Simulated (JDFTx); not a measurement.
**Energy of SrC2 along an even scaling of the cell**

System: SrC2 (3 atoms in the cell).
Method: Kohn-Sham DFT of a periodic cell, PBEsol, PseudoDojo-SR-PBEsol-0.4.1-standard, no spin polarisation (JDFTx 1.7.0 (patched build)).

The 7 runs differ only in the geometry, by an even scaling of the cell at fixed fractional positions. The structure derives from an entry of the Crystallography Open Database.

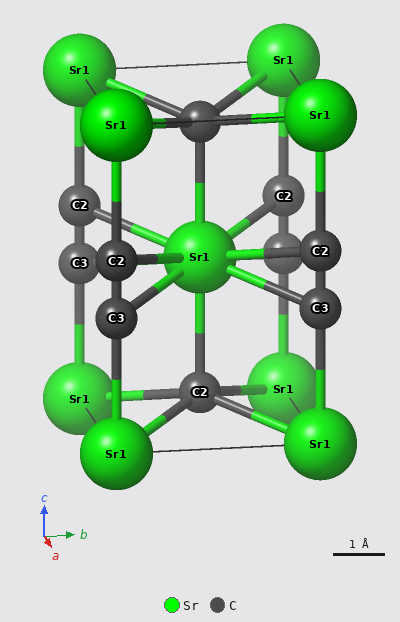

Figure 1. The structure of run 4 (ball-and-stick view of the cell 2 times as large as that of the calculation, set on its symmetry axes, seen slightly off an axis; atoms are numbered from 1 in the order of the input). An atom can appear more than once, as a periodic image.

**Input of run 4**
```
lattice \
   -3.8874500973     3.8874500973     3.8874500973 \
    3.8874500973    -3.8874500973     3.8874500973 \
    6.3929434796     6.3929434796    -6.3929434796
coords-type Lattice
ion Sr     0.0000000000     0.0000000000     0.0000000000 1
ion C      0.5880000000     0.5880000000     0.0000000000 1
ion C      0.4120000000     0.4120000000     0.0000000000 1

ion-species pseudo/Sr.upf
ion-species pseudo/C.upf
elec-cutoff 41 328
elec-ex-corr gga-PBEsol
kpoint-folding 9 9 9
elec-smearing Fermi 0.0018374661
elec-n-bands 15
electronic-SCF nIterations 100 energyDiffThreshold 1e-09
electronic-minimize nIterations 30 energyDiffThreshold 1e-7
forces-output-coords Cartesian

dump-name run.$VAR
dump End Ecomponents EigStats BandEigs Kpoints Forces Stress
```

Command:
```bash
jdftx -c 1 -i SrC2.in -o SrC2.out
```

Lattice vectors (Å) and fractional positions of run 4:
```
  -2.057150    2.057150    3.383000
   2.057150   -2.057150    3.383000
   2.057150    2.057150   -3.383000
Sr  0.000000  0.000000  0.000000
C   0.588000  0.588000 -0.000000
C   0.412000  0.412000 -0.000000
```

Run 6 differs from it as follows:
```diff
-   -3.8874500973     3.8874500973     3.8874500973 \
-    3.8874500973    -3.8874500973     3.8874500973 \
-    6.3929434796     6.3929434796    -6.3929434796
+   -3.9386066230     3.9386066230     3.9386066230 \
+    3.9386066230    -3.9386066230     3.9386066230 \
+    6.4770708044     6.4770708044    -6.4770708044
```

**Results, with one run withheld**

```tsv
run	volume per atom (Å³)	free energy per atom, from the lowest run given (meV)	pressure (GPa)	gap on the mesh (eV)
1	17.943	79.03	11.66	1.74
2	18.325	53.97	9.31	1.78
3	18.707	34.26	7.17	1.81
4	19.089	19.43	5.22	1.84
5	19.470	9.02	3.44	1.87
6	19.852	?	?	?
7	20.234	0.00	0.35	1.92
```

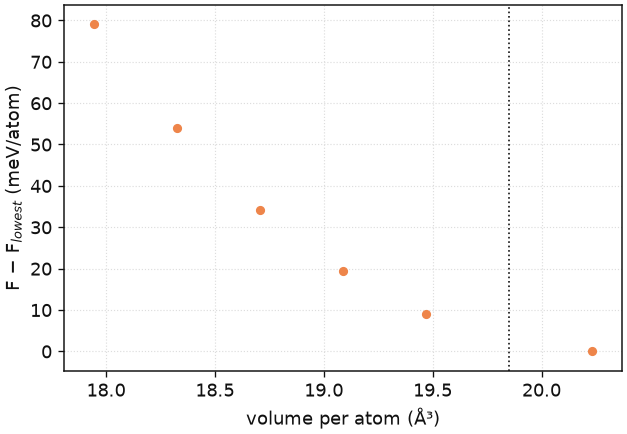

Figure 2. Free energy per atom of the runs given; the dotted line marks run 6.

Fit the runs given and predict run 6.

A cubic polynomial in V^(−2/3) (the Birch–Murnaghan form), fitted to the 6 runs given, misses them by at most 0.01 meV per atom. With x = V^(−2/3) − 0.14076 Å⁻², it reads F = 24.818 + 7592.1 x + 5.7464e+05 x² − 4.5482e+05 x³ (meV per atom). At run 6 it gives 2.66 meV per atom, and the run itself gives 2.67. The slope of the fit gives a pressure −dF/dV of 1.87 GPa there, and the run prints 1.82 GPa. The fit has no minimum inside this range. The gap on the mesh goes, without turning, from 1.74 eV in run 1 to 1.92 eV in run 7; run 6 has 1.90 eV. These are gaps of this functional on this mesh, which can miss the band edges; they aren't the measured gap.

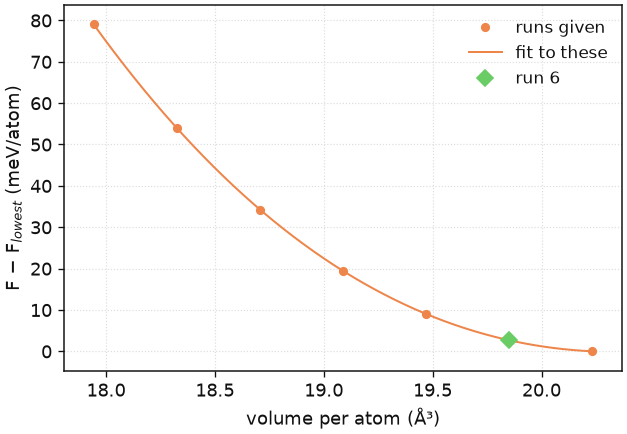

Figure 3. The fit and the withheld run.

**Some lines of the output (run 6)**
```
[...]
unit cell volume = 401.905
     Etot =      -42.3916389910825302
        F =      -42.3916389910945242
	HOMO-LUMO gap: +0.069760
	Optical gap  : +0.096930 at state 4 ( [ +0.000000 +0.000000 +0.444444 ] spin 0 )
```

Cost: 7 timed runs behind this (PBEsol equation of state; inputs of 3 atoms) needed 4.2 to 7 min of wall time each (median 6.2 min), on one thread of Intel Xeon Platinum 8259CL (Skylake/Cascade Lake). The hosts were shared with other jobs, which can slow a run.
